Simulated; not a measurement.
# Ge: what the fields show

Input file:

```
crystal:
  lattice:
    - [3.9956487014, 0.0, 0.0]
    - [-1.9978243507, 3.46033328, 0.0]
    - [0.0, 0.0, 6.6027109586]
  atoms:
    - { symbol: Ge, position: [0.6415438483, 0.3149421539, 0.0629814339] }
    - { symbol: Ge, position: [0.3584561517, 0.6850578461, 0.5629814339] }
    - { symbol: Ge, position: [0.691789485, 0.3517245128, 0.4370185661] }
    - { symbol: Ge, position: [0.308210515, 0.6482754872, 0.9370185661] }
basis:
  ecutwfc: 500
kpoints:
  mp_grid: { grid: [12, 12, 6] }
hamiltonian:
  xc: r2scan
scf:
  occupations: { method: gaussian, width: 0.03 }
output:
  forces: true
  stress: true
  eigenvalues: true
  write_density: true
  write_potential: true
  elf: true
  volumetric_format: npy
```

Launched as:

```sh
dft run input.yaml --threads 2 --pin off --max-ram 5120MiB --backend cpu --events-out ev --progress --plain --runs-dir out
```

Below, planes, directions and counts refer to the conventional cell (a = 4.00 Å, b = 6.60 Å, c = 4.00 Å, α = 90.00°, β = 120.00°, γ = 90.00°).

Space group P2₁; a cell that goes back to a database of computed crystals (as listed there, or changed since), not necessarily the ambient phase.

All numbers below come from an electronic-structure code, DFT r2SCAN, scalar-relativistic, plane waves, PAW.

In a PAW calculation such maps are meaningful between the atoms, not at the nuclei.

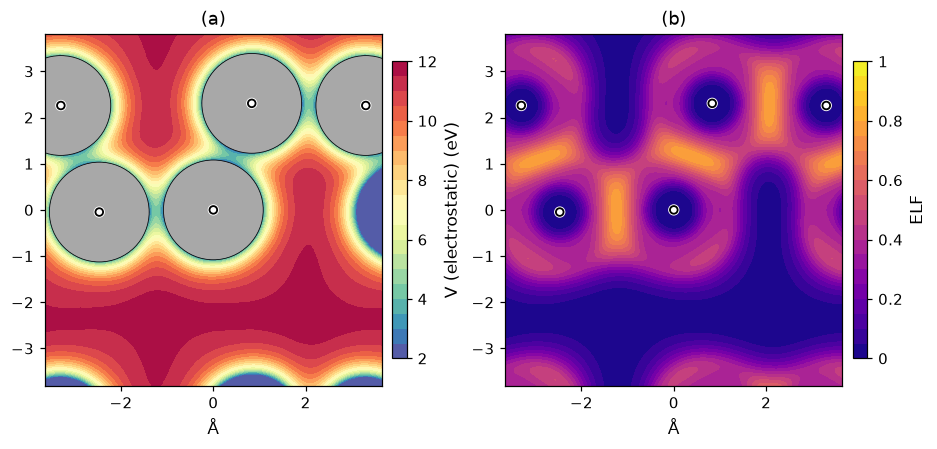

Figure 1. (a) electrostatic potential energy of an electron; (b) ELF on the (101) plane of the conventional cell. Circles mark the nuclei in the plane (Ge). Grey discs cover the atomic cores in the potential map.

### Describe what can be read from this map.

- Atoms in the plane: Ge.
- Ge–Ge (2.45 Å): the ELF peaks at about 0.80 between the atoms (a shared electron pair).
- Outside the cores the potential energy rises away from the atoms and is highest about 2.5 Å from the nearest atoms; its zero is arbitrary.

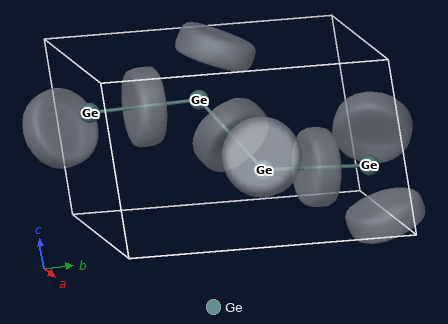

Figure 2. Isosurface of the electron localisation function at 0.55 (grey), seen slightly off an axis. Only the valence region is drawn (cores and ρ < 0.01 e/Å³ removed). Sticks mark near contacts.

### Describe the localisation domains.

The surface consists of eight regions between bonded Ge–Ge atoms (shared pairs), counted in one cell of 4 atoms. Any copies at cell faces, edges or corners count once.

Time and hardware: the r2SCAN single point behind this (4 atoms in its input) took 52 s on 2 threads of Intel Xeon 6975P-C (Granite Rapids), with a peak memory of 1.1 GiB. The host was shared, and the program was a development build.
